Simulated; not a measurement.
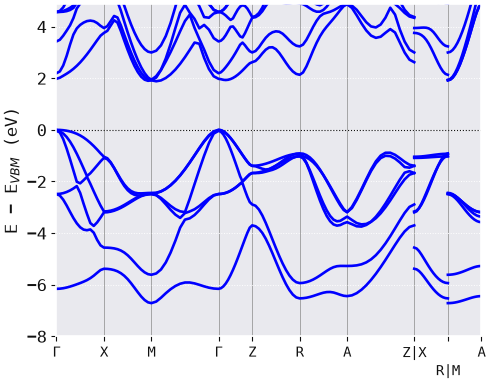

Band structure. Energies are counted from the top of the valence band.

Q: Which system does the plot belong to?
A. AlGaP₂, space group P-4m2, 4 atoms in the cell (a = 3.865 Å, c = 5.456 Å (tetragonal axes)); r2SCAN
B. rocksalt NiH, space group Fm-3m, 2 atoms in the primitive cell (cubic a = 3.677 Å); PBEsol
C. Se, space group P3_121 (No. 152), 3 atoms in the cell (a = 4.366 Å, c = 4.954 Å (hexagonal axes)); HISS

A: A. The material is gapped. The gap along this path is 1.88 eV and indirect, from the valence-band top at Γ to the conduction-band bottom between M and Γ; the smallest direct gap is 1.98 eV, at Γ. At M the lowest conduction band lies only 0.04 eV higher. Two bands meet at the valence-band top at Γ: it is doubly degenerate (spin aside). The next level lies only 0.04 eV lower. The top valence band spans 3.2 eV and the lowest conduction band 3.0 eV. A primitive tetragonal lattice: the path Γ–X–M–Γ–Z–R–A–Z|X–R|M–A runs through the special points of its Brillouin zone.

Level of theory: r2SCAN, built-in PAW, no spin polarisation, no spin-orbit coupling, 7×7×5 k mesh, 500 eV cutoff, Fermi-Dirac smearing of 0.05 eV.

The PAW data sets were made with another functional. LDA, GGA and most meta-GGA functionals understate gaps. The cell comes from a database of computed structures, and whether it is the stable form of this composition wasn't checked.

Wall-clock times: PBEsol band structure (2 atoms), 12 s on 2 threads of Arm Neoverse V1; r2SCAN band structure (4 atoms), 25 s on one thread of Intel Xeon at 2.3 GHz; HISS band structure (3 atoms), 93 s on 2 threads of AMD EPYC 9B45 (Zen 5). Each time covers all that its run computed. The hosts were shared, and the program was a development build.
